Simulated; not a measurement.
Input

```
crystal:
  lattice:
    - [0.0, 3.1189956238, 3.1189956238]
    - [3.1189956238, 0.0, 3.1189956238]
    - [3.1189956238, 3.1189956238, 0.0]
  atoms:
    - { symbol: Sb, position: [0.75, 0.75, 0.75] }
    - { symbol: Ga, position: [0.0, 0.0, 0.0] }
hamiltonian:
  xc: revpbe
  pseudopotentials: { kind: paw }
kpoints:
  mp_grid: { grid: [8, 8, 8] }
scf:
  occupations: { method: fermi_dirac, width: 0.05 }
output:
  forces: true
  stress: true
  eigenvalues: true
  write_density: true
  write_potential: true
  elf: true
  volumetric_format: npy
```

Run with:

```sh
dft run input.yaml --threads 2 --pin off --max-ram 5120MiB --backend cpu --events-out ev --progress --plain --runs-dir out
```

Below, planes, directions and counts refer to the conventional cell (a = 6.24 Å, b = 6.24 Å, c = 6.24 Å, α = 90.00°, β = 90.00°, γ = 90.00°).

Space group F-43m.

Method: Kohn-Sham DFT of a periodic cell, revPBE, built-in PAW.

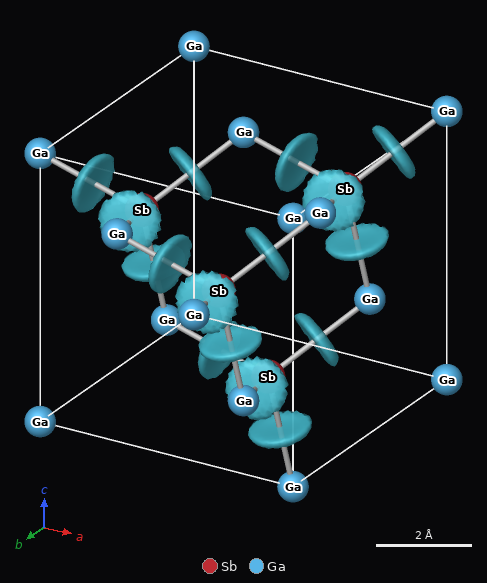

GaSb. Isosurface of the ELF at 0.65 (cyan), seen at an oblique angle. Core shells and regions of very low density are left out. Sticks mark near contacts.

Core electrons are frozen (PAW), and the valence fields are smoothed inside the atomic spheres.

Question: Describe the localisation domains.

Answer: The surface consists of 16 regions between bonded Ga–Sb atoms (shared pairs), counted in one cell of 8 atoms. Regions shared between cells count once.

Values along the shortest contacts:
Ga–Sb (2.70 Å): the ELF peaks at about 0.75 between the atoms.

Time and hardware: the revPBE single point behind this (2 atoms in its input) took 2 s (wall time) on 2 threads of Intel Xeon Platinum 8488C (Sapphire Rapids), with a peak memory of 0.4 GiB. The host was shared, so the time is rough. The program was a development build.
